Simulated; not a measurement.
System: BaTiO₃, space group P4mm, 5 atoms in the cell.

```cif
data_structure
_symmetry_space_group_name_H-M 'P 1'
_symmetry_Int_Tables_number 1
_cell_length_a 3.9998
_cell_length_b 3.9998
_cell_length_c 4.0180
_cell_angle_alpha 90.000
_cell_angle_beta 90.000
_cell_angle_gamma 90.000
_cell_volume 64.28
loop_
_atom_site_label
_atom_site_type_symbol
_atom_site_fract_x
_atom_site_fract_y
_atom_site_fract_z
_atom_site_occupancy
Ba1 Ba 0.00000 0.00000 0.00000 1
Ti1 Ti 0.50000 0.50000 0.49000 1
O1 O 0.00000 0.50000 0.51700 1
O2 O 0.50000 0.00000 0.51700 1
O3 O 0.50000 0.50000 0.01900 1
```

Computed with an electronic-structure code: PBE, built-in PAW, no spin polarisation, no spin-orbit coupling, 7×7×7 k mesh, 420 eV cutoff.

Predict the main features of the band structure. The path is Γ–X–M–Γ–Z–R–A–Z|X–R|M–A.

A semiconductor. The gap along this path is 1.84 eV and indirect, from the valence-band top at A to the conduction-band bottom at Γ; the smallest direct gap is 2.09 eV, at Γ. At M the top valence band lies only 0.05 eV lower. The top valence level at A is a single band, not degenerate (spin aside). The next level lies only 0.08 eV lower. The top valence band spans 1.0 eV and the lowest conduction band 2.4 eV. The direct gaps are 2.96 eV at X, 2.63 eV at Z and 4.21 eV at A.

LDA, GGA and most meta-GGA functionals understate gaps.

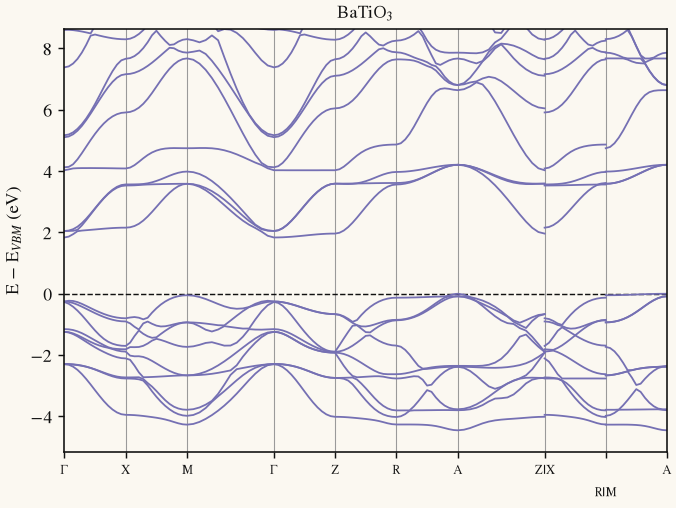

Band structure. Energies are counted from the top of the valence band.

Run time: a run of the PBE band structure behind this (5 atoms in its input) took 31 s (wall time) on 2 threads of Arm Neoverse N1, with a peak memory of 0.5 GiB. The command was `dft run input.yaml --threads 2 --pin off --max-ram 5632MiB --backend cpu --events-out ev --progress --plain --runs-dir out`. The host was shared with other jobs. The program was a development build.
